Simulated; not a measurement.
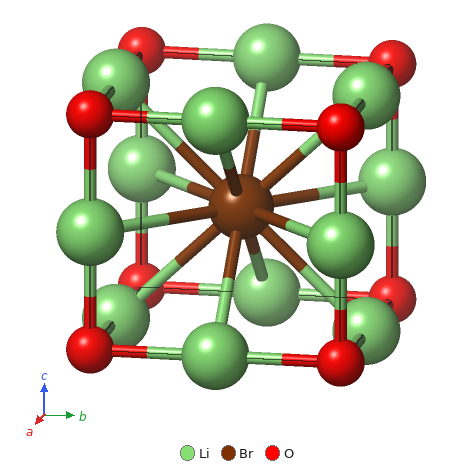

Shown here is a ball-and-stick view of the crystal, taken slightly off an axis. One conventional unit cell is framed, with atoms on its boundary repeated.

Li3BrO, space group P4/mmm (No. 123), a = 4.157 Å, b = 4.157 Å, c = 3.952 Å, α = 90.00°, β = 90.00°, γ = 90.00°. The structure comes from a structure based on an entry of the Crystallography Open Database. The cell was then strained or its atoms displaced on purpose. An electronic-structure calculation with the program was run on it.

This one geometry was computed with an electronic-structure code (DFT, plane waves, PAW) at three levels of theory: r2SCAN, PBE and HSE06. It was relaxed with r2SCAN and then strained.

**How does the band gap change with the level of theory?**

PBE: a gap of 3.91 eV, indirect; r2SCAN: a gap of 4.68 eV, indirect; HSE06: a gap of 5.34 eV, indirect.

**Collect the results in a table.**

| level | cutoff (eV) | k-mesh of the run's cell | gap (eV) | pressure (GPa) |
| --- | --- | --- | --- | --- |
| r2SCAN | 500 | 6×6×6 | 4.68 | -4.2 |
| PBE | 420 | 6×6×6 | 3.91 | -3.0 |
| HSE06 | 420 | 4×4×4 | 5.34 | -4.4 |

Gaps are taken on the k-mesh, the band path or extra points of each run.

Wall times with 5 atoms in the input: PBE single point, 1.7 s; r2SCAN single point, 4.5 s; HSE06 single point, 30 s. They ran on 4 threads of Arm Neoverse N1. The times give a sense of scale, and aren't a controlled comparison. The hosts were shared with other jobs. The program was a development build.
